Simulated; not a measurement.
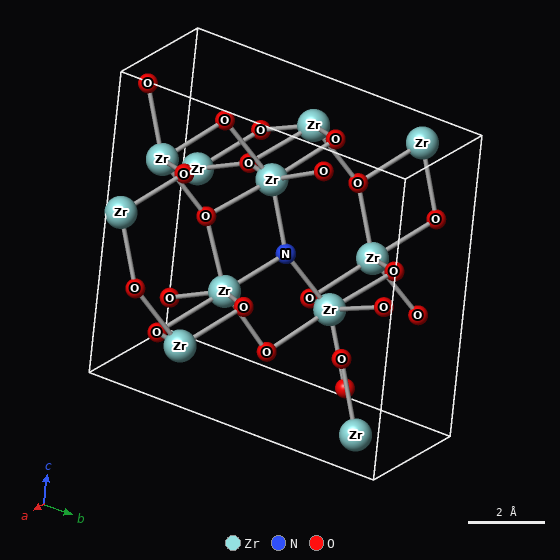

Drawn in the ball-and-stick manner and seen slightly off an axis. The frame is the supercell; atoms at its boundary are shown with their periodic copies. The host is ZrO₂, in a cell of 30 sites, and the cell carries a charge of -1.

### Spot the defect.

Nitrogen on an oxygen site (a substitutional impurity). It is bonded to three Zr at about 2.0 to 2.1 Å. Some metal-metal contacts may not be counted.

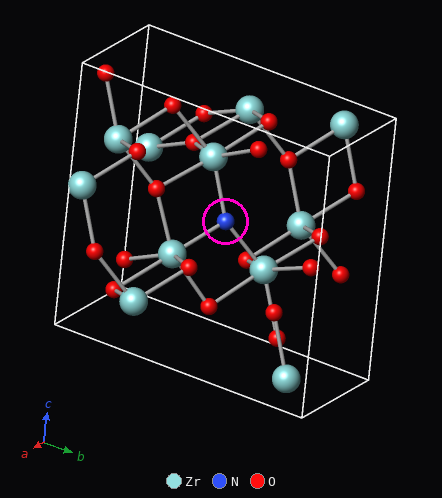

The same cell with a ring at the defect's site.

The atoms were relaxed in the host's cell with DFT PBE, scalar-relativistic, plane waves, PAW.

Run time: the PBE relaxation behind this needed 41 s (wall time) on 4 threads of Intel Xeon Platinum 8259CL (Skylake/Cascade Lake). Shared machine; development build.
